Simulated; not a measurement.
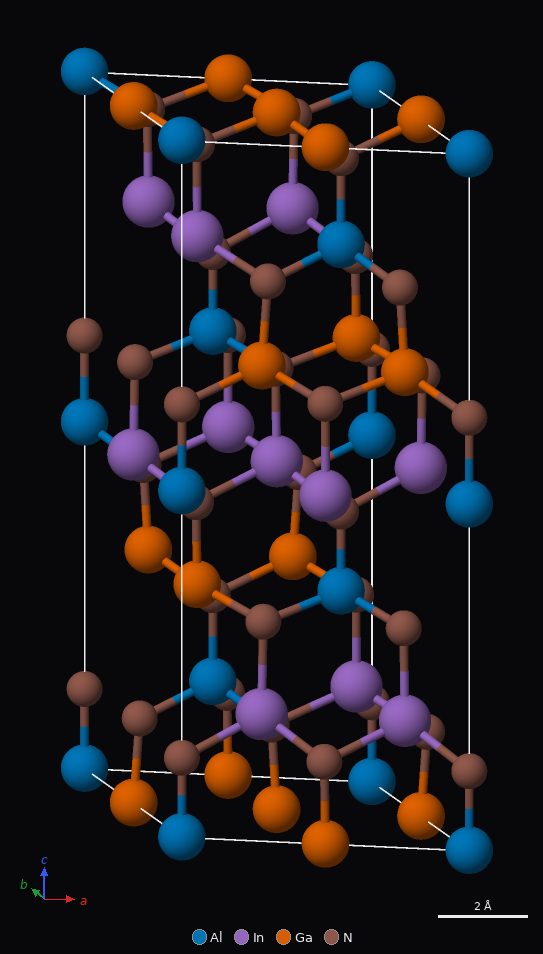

View slightly off an axis, drawn as a ball-and-stick model. One conventional unit cell is framed, with atoms on its boundary repeated.

The composition is Al2In3Ga3N8.

Question: What does the coordination shell of In look like?

Answer: Four N in a distorted tetrahedral arrangement at about 2.1 Å.

Question: Give the coordination environment of Ga.

Answer: Each Ga has four N in a distorted tetrahedral arrangement at about 1.9 to 2.0 Å.

Question: How far does the bonding extend?

Answer: The bonds build a three-dimensional framework.

The initial geometry was a structure listed in the Materials Project, with elements exchanged, so it need not be a known form of the compound. The geometry was optimised with DFT r2SCAN, scalar-relativistic, plane waves, PAW.

Time and hardware: the r2SCAN cell relaxation behind this (16 atoms in its input) took 6.6 min on 2 threads of Arm Neoverse V1, with a peak memory of 1.2 GiB. The host was shared, and the program was a development build.
